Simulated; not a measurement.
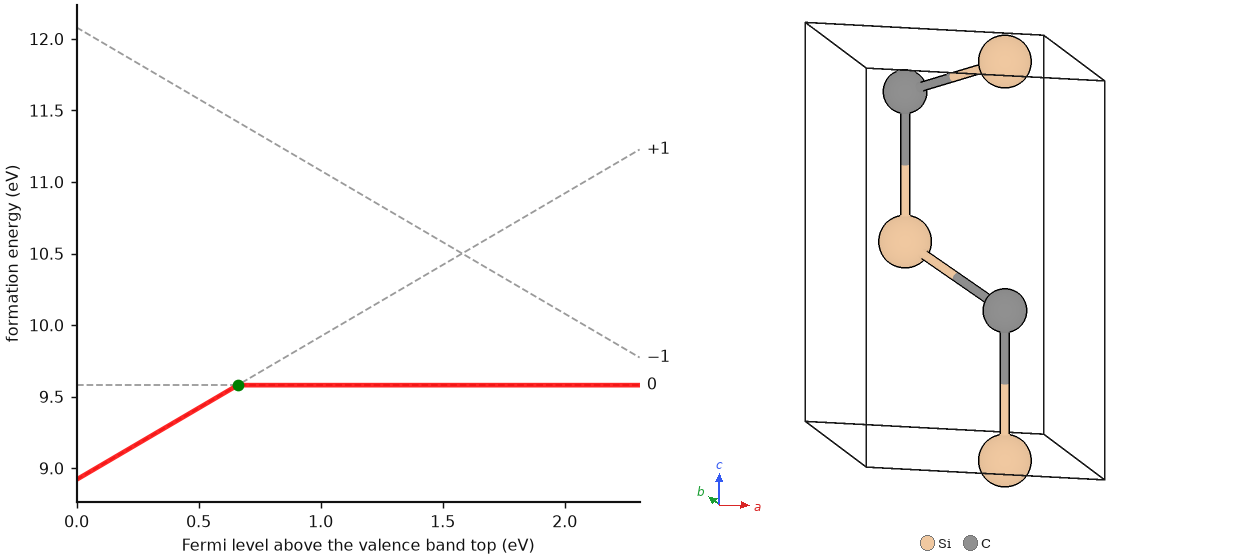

The plot gives the computed formation energy of each charge state against the Fermi level for substitution (removed C, added Pb) in SiC. The thick line follows the lowest charge state; the axis spans the host's computed gap. The cell is drawn beside the plot.

Structure:
```yaml
crystal:
  lattice:
    - [3.09190, 0.00000, 0.00000]
    - [-1.54600, 2.67770, 0.00000]
    - [0.00000, 0.00000, 5.07430]
  atoms:
    - { symbol: Si, position: [0.33333, 0.66667, 0.49960] }
    - { symbol: Si, position: [0.66667, 0.33333, 0.99960] }
    - { symbol: C, position: [0.33333, 0.66667, 0.87540] }
    - { symbol: C, position: [0.66667, 0.33333, 0.37540] }
```

Method: charge states of a point defect in a periodic supercell, each relaxed, energies over the elements' standard states with the Fermi level at the host's valence band top, point-charge and potential alignment terms added, no band filling term, levels over that top; plane waves with PAW datasets; energies extrapolated to zero smearing. Level: PBE, allowed, no spin-orbit coupling.

- host atoms in supercell: 48
- wave cutoff: 420 eV
- k mesh: 2×2×2
- occupations: Gaussian
- smearing width: 0.01 eV
- k shift: (0.5, 0.5, 0.5) (mesh steps)
- start displacement: 0 Å
- defect kind: substitution
- removed element: C
- added element: Pb
- defect place: (0.3333, 0.6667, 0.8754) (fraction of the host cell vector)
- host gap: 2.307 eV
- static dielectric xx yy zz: (10.21, 10.21, 11.38)

### At which Fermi levels does the stable charge change?

The stable charge changes at 0.66 eV (+1/0) above the valence band top.

### Which charge is stable in p-type, intrinsic and n-type conditions?

The lowest state is +1 at the valence band top, 0 at mid-gap and 0 at the conduction band bottom, 2.31 eV higher.

Limits of the calculation: a crossing between the sampled k points may be missed; bands overlap; bands touch, and spin-orbit coupling could open a gap; charged cell in a neutralising background; coarse k mesh; potential alignment in doubt; small supercell; starting moments lost; symmetry that the supercell leaves at the site kept.

The computed values:

```csv
charge,formation energy with the Fermi level at the valence band top (eV)
+1,8.92
0,9.58
-1,12.08
```

Wall-clock times with 48 atoms in the input: PBE single point, 2.6 s on 4 threads of AMD EPYC 9R14 (Zen 4); PBE relaxation (3 runs), 62 to 94 s each on 4 threads of Arm Neoverse V1. Launch command: `dft run input.yaml --threads 4 --pin off --max-ram 6144MiB --backend cpu --events-out ev --progress --plain --runs-dir out`. This isn't a like-for-like benchmark. The machines were shared with other jobs. The program was a development build.
